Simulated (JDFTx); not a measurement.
# Geometry relaxation of InP (part 1 of 2)

The run: geometry relaxation of InP (4 atoms in the cell). Method and program: Kohn-Sham DFT of a periodic cell, PBE with D2, PseudoDojo-SR-PBE-0.5-standard, no spin polarisation (JDFTx 1.7.0 (patched build)).

The structure derives from a Materials Project entry.

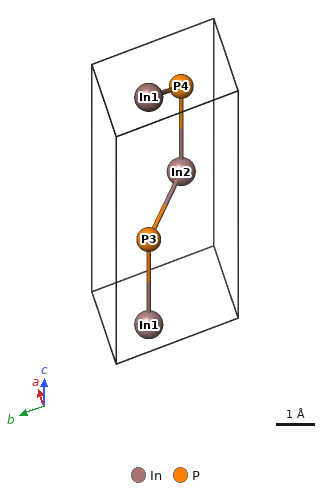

The starting structure (ball-and-stick view of the cell of the calculation, seen at an oblique angle; atoms are numbered from 1 in the order of the input). Near neighbours in the crystal (not all of them lie inside the picture): In has 4 P at 2.55 to 2.56 Å; P has 4 In at 2.55 to 2.56 Å.

Key numbers:

- outcome: converged
- space group (tolerance 0.01 Å): P6₃mc (186)
- electrons treated: 36
- free energy: −3445.7709 eV
- gap on the k-point mesh: 0.84 eV
- pressure: −0.01 GPa
- final volume: 99.61 Å³
- largest force (length of the vector) at the end: 0.001 eV/Å
- final cell: a = 4.124 Å, b = 4.124 Å, c = 6.763 Å, α = 90.00°, β = 90.00°, γ = 120.00°
- hardware: 1 thread of Arm Neoverse V2, 24 GiB of memory available, shared host

Input file:
```
lattice \
    7.8765875919    -3.9382937958     0.0000000000 \
    0.0000000000     6.8213249496     0.0000000000 \
    0.0000000000     0.0000000000    12.9257079275
coords-type Cartesian
ion In    -0.0000000003     4.5475499666     0.0025366702 1
ion In     3.9382937964     2.2737749830     6.4653906339 1
ion P     -0.0000000003     4.5475499666     4.8446167283 1
ion P      3.9382937964     2.2737749830    11.3074706921 1

ion-species pseudo/In.upf
ion-species pseudo/P.upf
elec-cutoff 35 280
elec-ex-corr gga-PBE
van-der-waals
kpoint-folding 6 6 3
elec-smearing Fermi 0.0018374661
elec-n-bands 25
electronic-SCF nIterations 100 energyDiffThreshold 1e-09
electronic-minimize nIterations 30 energyDiffThreshold 1e-7
forces-output-coords Cartesian
lattice-minimize nIterations 40 energyDiffThreshold 1e-6

dump-name run.$VAR
dump End Ecomponents EigStats BandEigs Kpoints Forces Stress
```

Run as:
```bash
jdftx -c 1 -i InP.in -o InP.out
```

Log:
```
*************** JDFTx 1.7.0 (patched build) ***************

Input parsed successfully to the following command list (including defaults):
[... the input with its defaults ...]

---------- Setting up symmetries ----------

Found 24 point-group symmetries of the bravais lattice
Found 12 space-group symmetries with basis
Applied RMS atom displacement 4.47912e-10 bohrs to make symmetries exact.

---------- Initializing the Grid ----------
R =
[      7.87659     -3.93829            0  ]
[            0      6.82132            0  ]
[            0            0      12.9257  ]
unit cell volume = 694.482
G =
[   0.797704   0.460555         -0  ]
[          0   0.921109          0  ]
[          0         -0     0.4861  ]
Minimum fftbox size, Smin = [  60  60  100  ]
Chosen fftbox size, S = [  60  60  100  ]

---------- Initializing tighter grid for wavefunction operations ----------
R =
[      7.87659     -3.93829            0  ]
[            0      6.82132            0  ]
[            0            0      12.9257  ]
unit cell volume = 694.482
G =
[   0.797704   0.460555         -0  ]
[          0   0.921109          0  ]
[          0         -0     0.4861  ]
Minimum fftbox size, Smin = [  44  44  72  ]
Chosen fftbox size, S = [  48  48  72  ]

---------- Exchange Correlation functional ----------
Initalized PBE GGA exchange.
Initalized PBE GGA correlation.

---------- Setting up pseudopotentials ----------
Width of ionic core gaussian charges (only for fluid interactions / plotting) set to 0

Reading pseudopotential file 'pseudo/In.upf':
  'In' pseudopotential, 'PBE' functional
  Generated using ONCVPSP code by D. R. Hamann
  13 valence electrons, 3 orbitals, 6 projectors, 1001 radial grid points, with lMax = 2
    4D    l: 2   occupation: 10.0   eigenvalue: -0.684392
    5S    l: 0   occupation:  2.0   eigenvalue: -0.301765
    5P    l: 1   occupation:  1.0   eigenvalue: -0.092561
  Core radius for overlap checks: 2.17 bohrs.

Reading pseudopotential file 'pseudo/P.upf':
  'P' pseudopotential, 'PBE' functional
  Generated using ONCVPSP code by D. R. Hamann
  5 valence electrons, 2 orbitals, 6 projectors, 1001 radial grid points, with lMax = 2
    3S    l: 0   occupation:  2.0   eigenvalue: -0.513364
    3P    l: 1   occupation:  3.0   eigenvalue: -0.202372
  Core radius for overlap checks: 1.66 bohrs.

Initialized 2 species with 4 total atoms.

Folded 1 k-points by 6x6x3 to 108 k-points.

---------- Setting up k-points, bands, fillings ----------
Adding inversion symmetry to k-mesh for non-inversion-symmetric unit cell.
Reduced to 14 k-points under symmetry.
Computing the number of bands and number of electrons
Calculating initial fillings.
nElectrons:  36.000000   nBands: 25   nStates: 14

----- Setting up reduced wavefunction bases (one per k-point) -----
average nbasis = 6866.898 , ideal nbasis = 6868.426

Initializing DFT-D2 calculator:
	In:  C6:  647.33 Eh-a0^6  R0: 3.160 a0
	 P:  C6:  135.99 Eh-a0^6  R0: 3.222 a0

---------- Setting up ewald sum ----------
Optimum gaussian width for ewald sums = 2.804059 bohr.
Real space sum over 1089 unit cells with max indices [  5  5  4  ]
Reciprocal space sum over 2873 terms with max indices [  6  6  8  ]

---------- Allocating electronic variables ----------
Initializing wave functions:  linear combination of atomic orbitals
In pseudo-atom occupations:   s ( 2 )  p ( 1 )  d ( 10 )
P pseudo-atom occupations:   s ( 2 )  p ( 3 )
	FillingsUpdate:  mu: +0.293471204  nElectrons: 36.000000
LCAOMinimize: Iter:   0  F: -126.5189520886665520  |grad|_K:  3.509e-03  alpha:  1.000e+00
	FillingsUpdate:  mu: +0.272512630  nElectrons: 36.000000
LCAOMinimize: Iter:   1  F: -126.5505263694491163  |grad|_K:  8.918e-05  alpha:  4.805e-01  linmin: -2.870e-01  cgtest:  8.857e-01
LCAOMinimize: Encountered beta<0, resetting CG.
[... 5 lines of inner loops ...]
LCAOMinimize: Iter:   4  F: -126.5505496922859123  |grad|_K:  9.126e-08  alpha:  9.457e-01  linmin:  1.132e-03  cgtest: -8.193e-03
	FillingsUpdate:  mu: +0.272168200  nElectrons: 36.000000
LCAOMinimize: Iter:   5  F: -126.5505496923185262  |grad|_K:  1.481e-08  alpha:  7.884e-01  linmin:  8.064e-02  cgtest: -1.692e-01
LCAOMinimize: Converged (|Delta F|<1.000000e-06 for 2 iters).

--------- Lattice Minimization ---------

-------- Electronic minimization -----------
Will mix electronic density at each iteration.
	FillingsUpdate:  mu: +0.272168200  nElectrons: 36.000000
	FillingsUpdate:  mu: +0.262905070  nElectrons: 36.000000
SCF: Cycle:  0   F: -126.626544810169079   dF: -7.600e-02   |Residual|: 6.052e-02   |deigs|: 3.351e-02
	FillingsUpdate:  mu: +0.263212869  nElectrons: 36.000000
SCF: Cycle:  1   F: -126.628589113177895   dF: -2.044e-03   |Residual|: 3.615e-02   |deigs|: 3.522e-03
	FillingsUpdate:  mu: +0.265410774  nElectrons: 36.000000
SCF: Cycle:  2   F: -126.628889056053325   dF: -2.999e-04   |Residual|: 5.644e-03   |deigs|: 3.457e-03
	FillingsUpdate:  mu: +0.265887287  nElectrons: 36.000000
SCF: Cycle:  3   F: -126.628933246655166   dF: -4.419e-05   |Residual|: 2.903e-03   |deigs|: 3.811e-04
	FillingsUpdate:  mu: +0.266511833  nElectrons: 36.000000
SCF: Cycle:  4   F: -126.628944760365613   dF: -1.151e-05   |Residual|: 1.164e-03   |deigs|: 6.828e-04
	FillingsUpdate:  mu: +0.266562470  nElectrons: 36.000000
SCF: Cycle:  5   F: -126.628948168508046   dF: -3.408e-06   |Residual|: 2.693e-04   |deigs|: 6.315e-05
	FillingsUpdate:  mu: +0.266622221  nElectrons: 36.000000
SCF: Cycle:  6   F: -126.628949811431681   dF: -1.643e-06   |Residual|: 1.137e-04   |deigs|: 5.762e-05
	FillingsUpdate:  mu: +0.266621158  nElectrons: 36.000000
SCF: Cycle:  7   F: -126.628950896402657   dF: -1.085e-06   |Residual|: 3.828e-05   |deigs|: 5.946e-05
	FillingsUpdate:  mu: +0.266624082  nElectrons: 36.000000
SCF: Cycle:  8   F: -126.628951413879776   dF: -5.175e-07   |Residual|: 1.770e-05   |deigs|: 4.015e-05
	FillingsUpdate:  mu: +0.266622509  nElectrons: 36.000000
SCF: Cycle:  9   F: -126.628951765422642   dF: -3.515e-07   |Residual|: 1.257e-05   |deigs|: 2.965e-05
	FillingsUpdate:  mu: +0.266622658  nElectrons: 36.000000
SCF: Cycle: 10   F: -126.628951905731469   dF: -1.403e-07   |Residual|: 7.730e-06   |deigs|: 2.195e-05
	FillingsUpdate:  mu: +0.266622518  nElectrons: 36.000000
SCF: Cycle: 11   F: -126.628951997383822   dF: -9.165e-08   |Residual|: 6.320e-06   |deigs|: 5.780e-05
	FillingsUpdate:  mu: +0.266622641  nElectrons: 36.000000
SCF: Cycle: 12   F: -126.628952041773985   dF: -4.439e-08   |Residual|: 5.697e-06   |deigs|: 1.087e-04
	FillingsUpdate:  mu: +0.266622961  nElectrons: 36.000000
SCF: Cycle: 13   F: -126.628952068361826   dF: -2.659e-08   |Residual|: 2.173e-06   |deigs|: 5.573e-05
	FillingsUpdate:  mu: +0.266622893  nElectrons: 36.000000
SCF: Cycle: 14   F: -126.628952084622625   dF: -1.626e-08   |Residual|: 3.966e-06   |deigs|: 4.495e-05
	FillingsUpdate:  mu: +0.266622927  nElectrons: 36.000000
SCF: Cycle: 15   F: -126.628952092542761   dF: -7.920e-09   |Residual|: 3.221e-06   |deigs|: 3.901e-05
	FillingsUpdate:  mu: +0.266623007  nElectrons: 36.000000
SCF: Cycle: 16   F: -126.628952097368355   dF: -4.826e-09   |Residual|: 3.257e-06   |deigs|: 1.392e-04
	FillingsUpdate:  mu: +0.266623001  nElectrons: 36.000000
SCF: Cycle: 17   F: -126.628952100015852   dF: -2.647e-09   |Residual|: 3.304e-06   |deigs|: 1.771e-04
	FillingsUpdate:  mu: +0.266622997  nElectrons: 36.000000
SCF: Cycle: 18   F: -126.628952101285762   dF: -1.270e-09   |Residual|: 3.342e-06   |deigs|: 6.680e-05
	FillingsUpdate:  mu: +0.266622941  nElectrons: 36.000000
SCF: Cycle: 19   F: -126.628952102174082   dF: -8.883e-10   |Residual|: 4.232e-06   |deigs|: 4.220e-05
	FillingsUpdate:  mu: +0.266622984  nElectrons: 36.000000
SCF: Cycle: 20   F: -126.628952102464822   dF: -2.907e-10   |Residual|: 3.900e-06   |deigs|: 3.325e-05
SCF: Converged (|Delta E|<1.000000e-09 for 2 iters).

Setting wave functions to eigenvectors of Hamiltonian
# Lattice vectors:
R =
[      7.87659     -3.93829            0  ]
[            0      6.82132            0  ]
[            0            0      12.9257  ]
unit cell volume = 694.482

# Strain tensor in Cartesian coordinates:
[            0            0            0  ]
[            0            0            0  ]
[            0            0            0  ]

# Stress tensor in Cartesian coordinates [Eh/a0^3]:
[  6.72313e-05            0            0  ]
[            0  6.72313e-05            0  ]
[            0            0  7.05801e-05  ]

# Ionic positions in cartesian coordinates:
ion In   0.000000000100001   4.547549966400000   0.002536670175000 1
ion In   3.938293796000000   2.273774983200000   6.465390633925000 1
ion P   0.000000000100001   4.547549966400000   4.844616728325001 1
ion P   3.938293796000000   2.273774983200000  11.307470692075000 1

# Forces in Cartesian coordinates:
force In   0.000000000000000   0.000000000000000  -0.000073604147902 1
force In   0.000000000000000   0.000000000000000  -0.000073604147902 1
force P  -0.000000000000000  -0.000000000000000   0.000071589052007 1
force P   0.000000000000000  -0.000000000000000   0.000071589052007 1

# Energy components:
   Eewald =      -88.9734516020785975
       EH =       37.2674172281308316
     Eloc =     -112.0326624240781968
      Enl =      -27.6621758821514803
     EvdW =       -0.0487272277743093
      Exc =      -44.2120998880842180
 Exc_core =       20.2072276288112178
       KE =       88.8255212131571881
-------------------------------------
     Etot =     -126.6289509540675766
       TS =        0.0000011483972490
-------------------------------------
        F =     -126.6289521024648224

LatticeMinimize: Iter:   0  F: -126.628952102464822  |grad|_K:  9.287e-03

#--- Lowdin population analysis ---
# oxidation-state In +0.336 +0.336
# oxidation-state P -0.300 -0.300

-------- Electronic minimization -----------
Will mix electronic density at each iteration.
	FillingsUpdate:  mu: +0.266622984  nElectrons: 36.000000
	FillingsUpdate:  mu: +0.267677269  nElectrons: 36.000000
SCF: Cycle:  0   F: -126.629035874039531   dF: -7.723e-06   |Residual|: 3.228e-04   |deigs|: 4.790e-05
	FillingsUpdate:  mu: +0.267667754  nElectrons: 36.000000
SCF: Cycle:  1   F: -126.629036040936271   dF: -1.669e-07   |Residual|: 1.348e-04   |deigs|: 8.248e-05
	FillingsUpdate:  mu: +0.267657215  nElectrons: 36.000000
SCF: Cycle:  2   F: -126.629036081139475   dF: -4.020e-08   |Residual|: 7.356e-05   |deigs|: 6.040e-05
	FillingsUpdate:  mu: +0.267656415  nElectrons: 36.000000
SCF: Cycle:  3   F: -126.629036085043197   dF: -3.904e-09   |Residual|: 5.823e-05   |deigs|: 2.621e-05
	FillingsUpdate:  mu: +0.267651562  nElectrons: 36.000000
SCF: Cycle:  4   F: -126.629036086298882   dF: -1.256e-09   |Residual|: 1.424e-05   |deigs|: 2.592e-05
	FillingsUpdate:  mu: +0.267650294  nElectrons: 36.000000
SCF: Cycle:  5   F: -126.629036086661301   dF: -3.624e-10   |Residual|: 1.176e-05   |deigs|: 2.604e-05
	FillingsUpdate:  mu: +0.267649703  nElectrons: 36.000000
SCF: Cycle:  6   F: -126.629036086838980   dF: -1.777e-10   |Residual|: 2.875e-06   |deigs|: 2.285e-05
SCF: Converged (|Delta E|<1.000000e-09 for 2 iters).

Setting wave functions to eigenvectors of Hamiltonian
LatticeMinimize: 	Wolfe criterion not satisfied: alpha: 1  (E-E0)/|gdotd0|: -0.97367  gdotd/gdotd0: 0.947056 (taking cubic step)

-------- Electronic minimization -----------
Will mix electronic density at each iteration.
	FillingsUpdate:  mu: +0.267649703  nElectrons: 36.000000
	FillingsUpdate:  mu: +0.269763361  nElectrons: 36.000000
SCF: Cycle:  0   F: -126.629189600808971   dF: -3.119e-05   |Residual|: 6.448e-04   |deigs|: 8.450e-05
	FillingsUpdate:  mu: +0.269745566  nElectrons: 36.000000
SCF: Cycle:  1   F: -126.629190136521117   dF: -5.357e-07   |Residual|: 2.756e-04   |deigs|: 1.475e-04
	FillingsUpdate:  mu: +0.269723878  nElectrons: 36.000000
SCF: Cycle:  2   F: -126.629190289393719   dF: -1.529e-07   |Residual|: 1.584e-04   |deigs|: 1.082e-04
	FillingsUpdate:  mu: +0.269722113  nElectrons: 36.000000
SCF: Cycle:  3   F: -126.629190305106690   dF: -1.571e-08   |Residual|: 1.139e-04   |deigs|: 1.638e-05
	FillingsUpdate:  mu: +0.269710901  nElectrons: 36.000000
SCF: Cycle:  4   F: -126.629190310086045   dF: -4.979e-09   |Residual|: 2.708e-05   |deigs|: 1.444e-05
	FillingsUpdate:  mu: +0.269709647  nElectrons: 36.000000
SCF: Cycle:  5   F: -126.629190311109227   dF: -1.023e-09   |Residual|: 2.291e-05   |deigs|: 1.027e-05
	FillingsUpdate:  mu: +0.269707923  nElectrons: 36.000000
SCF: Cycle:  6   F: -126.629190311819229   dF: -7.100e-10   |Residual|: 6.823e-06   |deigs|: 1.335e-05
	FillingsUpdate:  mu: +0.269708476  nElectrons: 36.000000
SCF: Cycle:  7   F: -126.629190312082883   dF: -2.637e-10   |Residual|: 9.837e-06   |deigs|: 1.138e-05
SCF: Converged (|Delta E|<1.000000e-09 for 2 iters).

Setting wave functions to eigenvectors of Hamiltonian
# Lattice vectors:
R =
[      7.86252     -3.93126            0  ]
[ -3.09121e-13      6.80915            0  ]
[            0            0      12.9015  ]
unit cell volume = 690.708

# Strain tensor in Cartesian coordinates:
[  -0.00178542 -3.92651e-14            0  ]
[ -3.92456e-14  -0.00178542            0  ]
[            0            0  -0.00187432  ]

# Stress tensor in Cartesian coordinates [Eh/a0^3]:
[  5.67066e-05            0            0  ]
[            0  5.67066e-05            0  ]
[            0            0  5.99618e-05  ]

# Ionic positions in cartesian coordinates:
ion In   0.000000000099644   4.539430674697606   0.002314443422774 1
ion In   3.931262283124446   2.269715337348649   6.453054974515891 1
ion P   0.000000000099644   4.539430674697606   4.835753856357740 1
ion P   3.931262283124446   2.269715337348649  11.286494387450857 1

# Forces in Cartesian coordinates:
force In  -0.000000000000000  -0.000000000000000  -0.000024767377458 1
force In  -0.000000000000000   0.000000000000000  -0.000024767377458 1
force P  -0.000000000000000   0.000000000000000   0.000030775992228 1
force P   0.000000000000000   0.000000000000000   0.000030775992228 1

# Energy components:
   Eewald =      -89.1351332063338333
       EH =       37.1809813888603600
     Eloc =     -111.7916798917282222
      Enl =      -27.6566005108484383
     EvdW =       -0.0492214698137405
      Exc =      -44.2173583582305838
 Exc_core =       20.2072276398111335
       KE =       88.8325949695550605
-------------------------------------
     Etot =     -126.6291894387283037
       TS =        0.0000008733545791
-------------------------------------
        F =     -126.6291903120828835

LatticeMinimize: Iter:   1  F: -126.629190312082883  |grad|_K:  7.810e-03  alpha:  3.000e+00  linmin: -9.907e-01

#--- Lowdin population analysis ---
# oxidation-state In +0.336 +0.336
# oxidation-state P -0.300 -0.300
```
